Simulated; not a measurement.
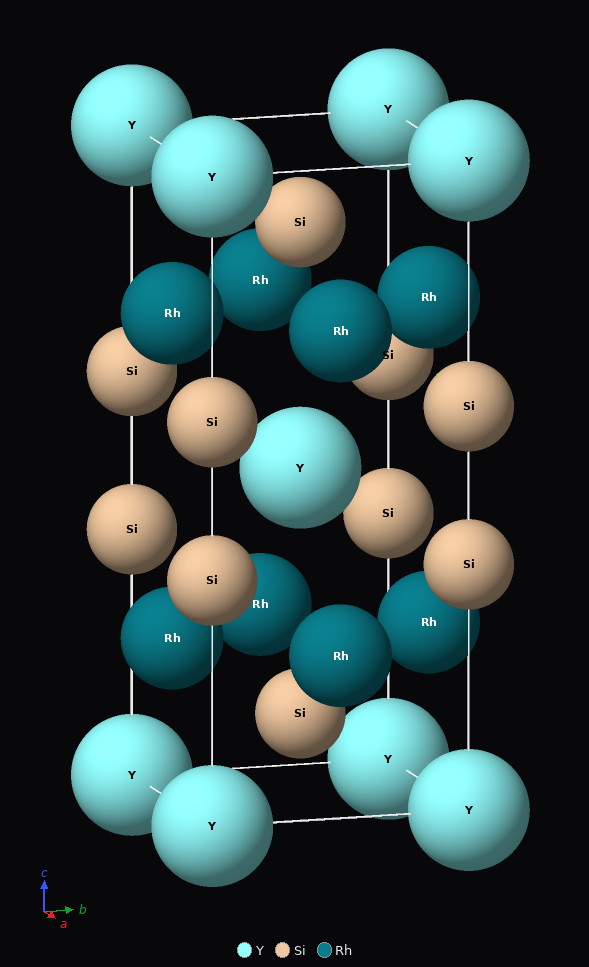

A spheres-only rendering, viewed slightly off an axis. The lines enclose the conventional unit cell; boundary atoms appear with their images.

YSi$_{2}$Rh$_{2}$, ThCr₂Si₂ type, space group I4/mmm (No. 139), a = 4.058 Å, b = 4.058 Å, c = 10.005 Å, α = 90.00°, β = 90.00°, γ = 90.00°. Origin of the cell: a structure as deposited in the Crystallography Open Database. Earlier steps of the study may have refined or changed the cell and positions. An electronic-structure calculation with the program was run on it.

This one geometry was computed with an electronic-structure code (DFT, plane waves, PAW) at four levels of theory: PBE, PBE with spin-orbit coupling, r2SCAN and LDA.

Which level gives the highest pressure at this volume, and what does that say about its equilibrium volume?

Answer. Highest: PBE (0.0 GPa) and PBE with spin-orbit coupling (0.0 GPa), which points to the largest equilibrium volume. Lowest, with the smallest volume: LDA (-8.8 GPa). Levels within 0.5 GPa of each other can't be told apart.

How does the band gap change with the level of theory?

Answer. All levels give a metal.

Collect the results in a table.

Answer.
| level | cutoff (eV) | k-mesh of the run's cell | gap (eV) | pressure (GPa) |
| --- | --- | --- | --- | --- |
| PBE | 420 | 12×12×12 | metal | 0.0 |
| PBE with spin-orbit coupling | 420 | 12×12×12 | metal | 0.0 |
| r2SCAN | 500 | 12×12×12 | metal | -2.5 |
| LDA | 420 | 12×12×12 | metal | -8.8 |

Gaps are taken on the k-mesh, the band path or extra points of each run.

Wall times with 5 atoms in the input: LDA single point, 2.4 min; PBE single point, 2.5 min; r2SCAN single point, 4.1 min; PBE single point with spin-orbit coupling, 6.5 min. They ran on one thread of Arm Neoverse V1. Launch command: `dft run input.yaml --threads 1 --pin off --max-ram 2560MiB --backend cpu --events-out ev --progress --plain --runs-dir out`. This isn't a like-for-like benchmark. The hosts were shared with other jobs. The program was a development build.
